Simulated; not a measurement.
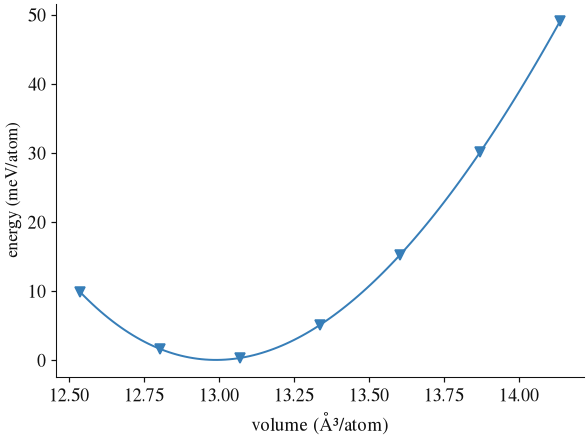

The figure shows the energy against volume for CuPd, space group Pm-3m (No. 221).

The given structure:
```yaml
crystal:
  lattice:
    - [2.98800, 0.00000, 0.00000]
    - [0.00000, 2.98800, 0.00000]
    - [0.00000, 0.00000, 2.98800]
  atoms:
    - { symbol: Pd, position: [0.50000, 0.50000, 0.50000] }
    - { symbol: Cu, position: [0.00000, 0.00000, 0.00000] }
```

How it was computed, with an electronic-structure code: all-electron LAPW DFT, no spin polarisation; energies at scaled volumes of the given cell, shape and fractions fixed, counted from the fit's minimum, third-order Birch-Murnaghan fit. Level: PBEsol.

k mesh 9×9×9; occupations Fermi–Dirac; smearing width 0.05 eV; potentials all electron LAPW, scalar relativistic; program settings basis error eV/atom 0.001.

This calculation gives: equilibrium volume 12.99 Å³/atom and bulk modulus 185 GPa.

Now the level changes from PBEsol to LDA. What happens?

The equilibrium volume falls from 12.99 to 12.58 Å³/atom (−3.2 %) and the bulk modulus rises from 185 to 207 GPa (+12 %).

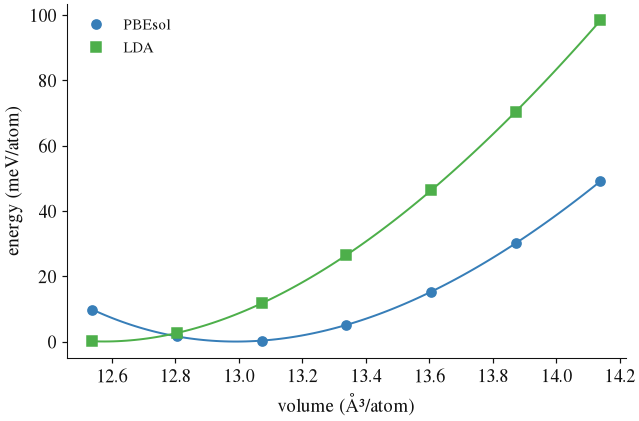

The two results together.

For LDA, limits of the calculation: the fit and the printed pressures may not fully agree, or the minimum may lie near the end of the range.

V0 and the bulk modulus come from third-order Birch–Murnaghan fits.

Wall times with 2 atoms in the input: LDA equation of state, 51 s; PBEsol equation of state, 51 s. They ran on one thread of Intel Xeon 6975P-C (Granite Rapids). The times give a sense of scale, and aren't a controlled comparison. The hosts were shared, so the times are rough. The program was a development build.
